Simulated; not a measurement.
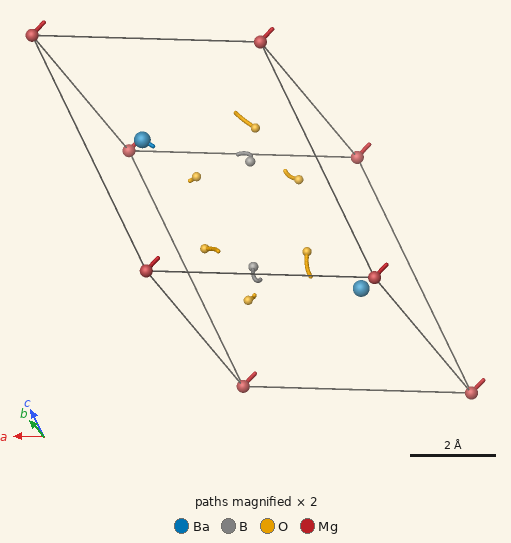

A Born-Oppenheimer molecular dynamics run of an 11-atom cell of Ba$_{2}$MgB$_{2}$O$_{6}$ (set up in R-3m), 20 fs long. Dots mark each atom's position at evenly spaced times, in the colour of its element; spheres stand at the starting positions. The excursions are magnified 2 times. Seen from a free direction in the reduced simulation cell.

Level of theory: DFT, PAW plane waves, PBE. Settings: plane-wave cutoff 420 eV; k-point mesh 3 × 3 × 3; Gaussian smearing 0.1 eV; constant energy (NVE); velocities drawn for 2000 K; time step 1 fs.

Describe the motion.

Answer. Root-mean-square distances from the starting positions over the second half, with the common drift of all atoms taken out: O 0.23 Å, B 0.20 Å, Mg 0.19 Å, Ba 0.09 Å. The run lasts only 20 fs, too short to tell vibration from diffusion. Over the second half the temperature averages 1084 K (spread ±185 K). The potential energy still changes at the end, so equilibrium isn't shown. The potential energy in the second half lies on average 108 meV per atom above the first frame.

Cost: 65 s on 2 threads of Arm Neoverse V1, on a shared host, peak memory 0.47 GiB.
